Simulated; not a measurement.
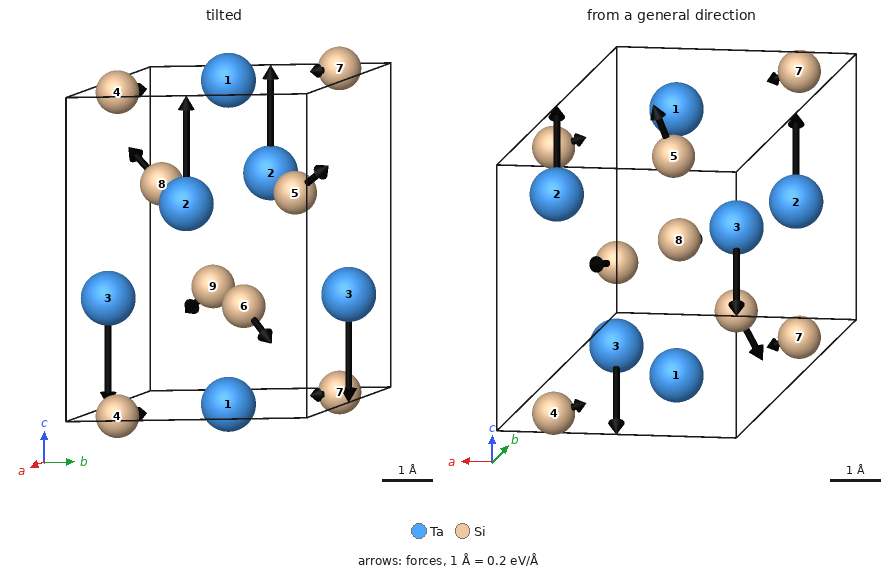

Crystal structure, spheres-only style, seen slightly off an axis and from a general direction. The parallelepiped is the cell (the run's own, in a reduced setting). The arrows are the computed forces on the atoms.

System: TaSi2. Setup: unnamed code, DFT r2SCAN, scalar-relativistic, plane waves, PAW; a kinetic-energy cutoff of 500 eV, k-points about 0.16 Å⁻¹ apart, Gaussian smearing of 0.15 eV, no spin polarisation.

Q: Judging by the arrows, is the geometry relaxed?

A: No. The atoms still feel forces of up to about 0.33 eV/Å, far above a usual threshold of 0.01 to 0.03 eV/Å.

Q: Find the atom with the largest force.

A: Ta2 and Ta3, about 0.33 eV/Å.

Origin of the cell: a structure as deposited in the Crystallography Open Database. The cell was then strained or its atoms displaced on purpose. It was the input of a calculation with the program.

The r2SCAN single point behind this (9 atoms in its input) needed 3.1 min on 2 threads of Arm Neoverse N1, with a peak memory of 1.2 GiB. The host was shared with other jobs. The program was a development build.
